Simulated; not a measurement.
ZnAg

```yaml
crystal:
  lattice:
    - [3.15600, 0.00000, 0.00000]
    - [0.00000, 3.15600, 0.00000]
    - [0.00000, 0.00000, 3.15600]
  atoms:
    - { symbol: Zn, position: [0.50000, 0.50000, 0.40494] }
    - { symbol: Ag, position: [0.00000, 0.00000, 0.00000] }
```

Space group P4mm; changed on purpose from its base cell (atom 1 (Zn) moved by (+0.000, -0.300) A along [1 1 0] and z); not relaxed (largest force 1.0 eV/Å); computed without spin polarisation.

These are results of an electronic-structure code, DFT PBEsol, scalar-relativistic, plane waves, PAW, not measurements.

What will maps of the valence pseudo-density and electron localisation function show?

Zn–Ag (2.57 Å): ρ at the midpoint is about 0.32 e/Å³; the ELF is about 0.25 at the midpoint: no shared electron pair shows on this line.

Does the calculation make it a metal, or give it a gap?

It has no gap at the Fermi level at this level of theory.

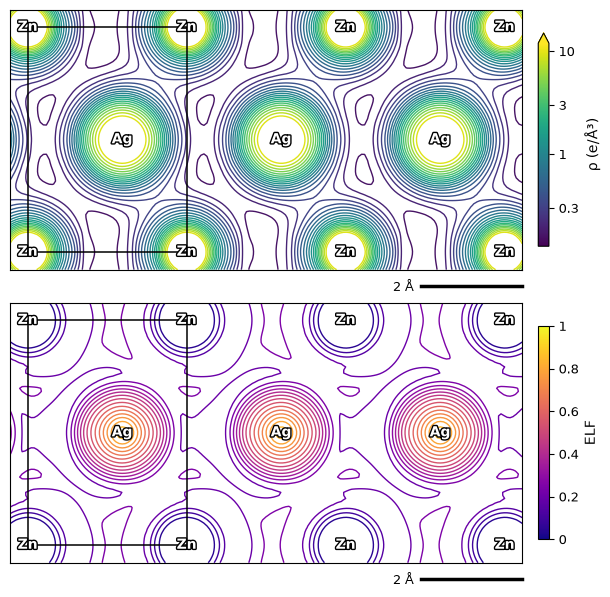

Computed valence pseudo-density and electron localisation function on the (110) plane of the conventional cell, in this order. 

Time and hardware: the PBEsol single point behind this (2 atoms in its input) took 58 s on one thread of Arm Neoverse N1, with a peak memory of 0.51 GiB. Launch command: `dft run input.yaml --threads 1 --pin off --max-ram 2560MiB --backend cpu --events-out ev --progress --plain --runs-dir out`. The host was shared with other jobs. The program was a development build.
